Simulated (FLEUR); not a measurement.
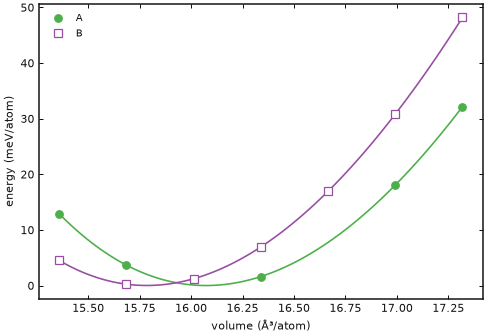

The figure compares two calculations of the energy against volume, each curve from its own zero. The first is for TiAl, space group P4/mmm (No. 123).

The cell holds 2 atoms.

Calculation (FLEUR MaX-R8.1 (later development tree)): all-electron LAPW DFT, no spin polarisation; energies at scaled volumes of the given cell, shape and fractions fixed, counted from the fit's minimum, third-order Birch-Murnaghan fit. Level: r2SCAN.

- k mesh: 9×9×7
- occupations: Fermi–Dirac
- smearing width: 0.05 eV
- potentials: all electron
- program settings: basis FLAPW, kmax 4.1 1/bohr

In the second, the level changes from r2SCAN to PBEsol.

### Which of A and B is the second calculation, and what did the change do?

B. The equilibrium volume falls from 16.07 to 15.78 Å³/atom (−1.8 %) and the bulk modulus hardly changes (121 and 120 GPa).

For both, limits of the calculation: the atomic fractions, and in a volume scan the shape, are frozen while scaling, which makes layered, chain and framework solids too stiff.

V0 and the bulk modulus come from third-order Birch–Murnaghan fits.
